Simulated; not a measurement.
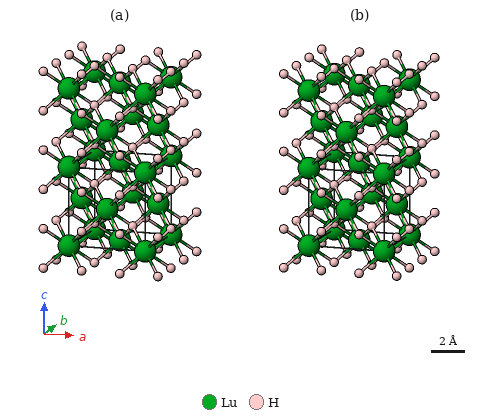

The structure of a crystal of LuH2 (set up in Fm-3m) before (left) and after (right) a relaxation, at one scale.

A ball-and-stick model of the conventional cell (4 times the calculation's cell), repeated 1 × 1 × 2 with one cell outlined, seen slightly off an axis. Lengths and directions refer to the drawn axes.

The run lets cell and atoms move.

Level of theory: Kohn-Sham DFT of a periodic cell, r2SCAN, built-in PAW.

Input
```yaml
crystal:
  lattice:
    - [0.0, 2.5165, 2.5165]
    - [2.5165, 0.0, 2.5165]
    - [2.5165, 2.5165, 0.0]
  atoms:
    - { symbol: Lu, position: [0.0, 0.0, 0.0] }
    - { symbol: H, position: [0.75, 0.75, 0.75] }
    - { symbol: H, position: [0.25, 0.25, 0.25] }
hamiltonian:
  xc: r2scan
  pseudopotentials: { kind: paw }
kpoints:
  mp_grid: { grid: [9, 9, 9] }
scf:
  occupations: { method: fermi_dirac, width: 0.05 }
output:
  forces: true
  stress: true
  eigenvalues: true
relax:
  f_tol: 0.01
  max_steps: 40
  cell: { stress_tol: 0.05, p_target: 2.0 }
```

Run as
```bash
dft run input.yaml --threads 2 --pin off --max-ram 5632MiB --backend cpu --events-out ev --progress --plain --runs-dir out
```

> Summarise the run.

The energy falls by 0.5 meV per atom in 2 accepted moves (4 points after the start). With the target pressure of 2 GPa, the enthalpy E + pV changes by −6.2 meV per atom. All forces vanish by symmetry, so only the cell relaxes. Pressure: −2.21 GPa at the start and 2.02 GPa at the end. The line search rejected the trial step at point 1 of the run, counted from 0. The SCF was repeated once at an unchanged geometry on a basis and grid sized afresh for the cell, which shifted the energy by 0.1 meV per atom at most. No atom moves by more than 0.005 Å relative to the cell. The drawn cell changes as follows: a = b = c 5.033 → 4.960 Å (−1.5 %); the volume changes by −4.3 %. Some distances before and after: Lu–Lu 3.559 → 3.507 Å, H–Lu 2.179 → 2.148 Å. The space group stays Fm-3m (No. 225). Cost: 10 s on 2 threads of Arm Neoverse V2 (shared host), peak memory 0.4 GiB.
